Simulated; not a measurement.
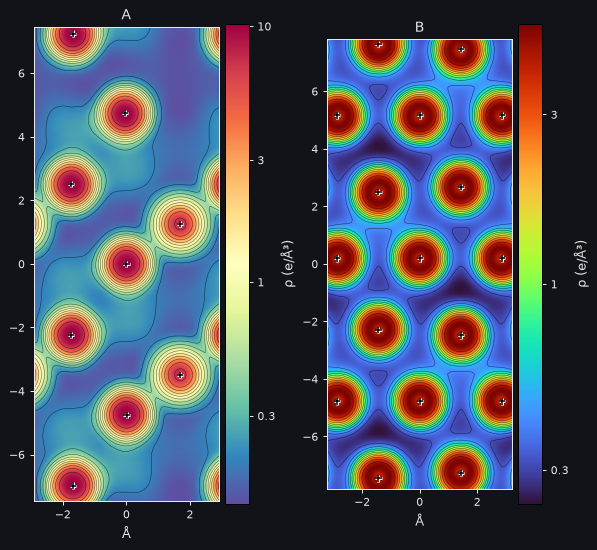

The valence electron density of 2 systems, each on a plane through atoms (crosses mark nuclei in the plane).

The calculation used DFT r2SCAN, scalar-relativistic, plane waves, PAW.

System 1: W, the (101) plane of the conventional cell. Space group R3m; changed on purpose from its base cell (atom 1 (W) moved -0.200 A along Cartesian [1 1 1]); not relaxed (largest force 1.6 eV/Å); computed pressure about −8 GPa in this cell.

```cif
data_structure
_symmetry_space_group_name_H-M 'P 1'
_symmetry_Int_Tables_number 1
_cell_length_a 5.7417
_cell_length_b 5.7417
_cell_length_c 14.0643
_cell_angle_alpha 90.000
_cell_angle_beta 90.000
_cell_angle_gamma 120.000
_cell_volume 401.54
loop_
_atom_site_label
_atom_site_type_symbol
_atom_site_fract_x
_atom_site_fract_y
_atom_site_fract_z
_atom_site_occupancy
W1 W 0.00000 0.00000 0.51422 1
W2 W 0.33333 0.66667 0.18089 1
W3 W 0.66667 0.33333 0.84755 1
W4 W 0.00000 0.50000 0.50000 1
W5 W 0.33333 0.16667 0.16667 1
W6 W 0.66667 0.83333 0.83333 1
W7 W 0.16667 0.33333 0.33333 1
W8 W 0.50000 0.00000 0.00000 1
W9 W 0.83333 0.66667 0.66667 1
W10 W 0.16667 0.83333 0.33333 1
W11 W 0.50000 0.50000 0.00000 1
W12 W 0.83333 0.16667 0.66667 1
W13 W 0.16667 0.83333 0.83333 1
W14 W 0.50000 0.50000 0.50000 1
W15 W 0.83333 0.16667 0.16667 1
W16 W 0.16667 0.33333 0.83333 1
W17 W 0.50000 0.00000 0.50000 1
W18 W 0.83333 0.66667 0.16667 1
W19 W 0.00000 0.50000 0.00000 1
W20 W 0.33333 0.16667 0.66667 1
W21 W 0.66667 0.83333 0.33333 1
W22 W 0.00000 0.00000 0.00000 1
W23 W 0.33333 0.66667 0.66667 1
W24 W 0.66667 0.33333 0.33333 1
```

System 2: Ti3O, the (010) plane of the conventional cell. Space group P312; a cell that goes back to a database of computed crystals (as listed there, or changed since), not necessarily the ambient phase; computed without spin polarisation.

```xyz
24
Lattice="5.1309 0.0000 0.0000 -2.5655 4.4435 0.0000 0.0000 0.0000 14.2216" Properties=species:S:1:pos:R:3 pbc="T T T"
Ti    1.6969    2.9346    3.6313
Ti    1.6971    2.9389   13.1022
Ti    0.8735    4.4167    5.8549
Ti    1.6963    2.9917    8.3667
Ti    0.8688    1.5043    1.1194
Ti    3.3938    0.0003    1.1194
Ti    1.7372    0.0003   13.1022
Ti    3.4340    2.9346   10.5902
Ti   -1.6963    2.9917    5.8549
Ti    4.2584    1.5067    3.6313
Ti    1.7411    0.0023    3.6313
Ti   -0.8227    1.4787    8.3667
Ti    3.3898    0.0023   10.5902
Ti    4.2621    1.5043   13.1022
Ti    3.4338    2.9389    1.1194
Ti    0.8725    1.5067   10.5902
Ti   -0.8735    4.4167    8.3667
Ti    0.8227    1.4787    5.8549
O     0.0000    2.9624    2.3720
O     2.5655    1.4812   11.8477
O     2.5655    1.4812    2.3739
O     0.0000    2.9624   11.8495
O     0.0000    0.0000    7.1108
O     0.0000    2.9624    7.1108
```

Which map belongs to which system?

Answer. Panel A is system 2, Ti3O: the plane holds Ti and O. Ti–O (2.11 Å): the density is about 0.45 e/Å³ at the midpoint. Panel B is system 1, W: the plane holds W. W–W (2.71 Å): ρ at the midpoint is about 0.44 e/Å³.

One of the runs behind this, the r2SCAN single point (8 atoms in its input), needed 45 s on 2 threads of Intel Xeon 6975P-C (Granite Rapids), with a peak memory of 1.4 GiB. Launch command: `dft run input.yaml --threads 2 --pin off --max-ram 5120MiB --backend cpu --events-out ev --progress --plain --runs-dir out`. The host was shared, so the time is rough. The program was a development build.
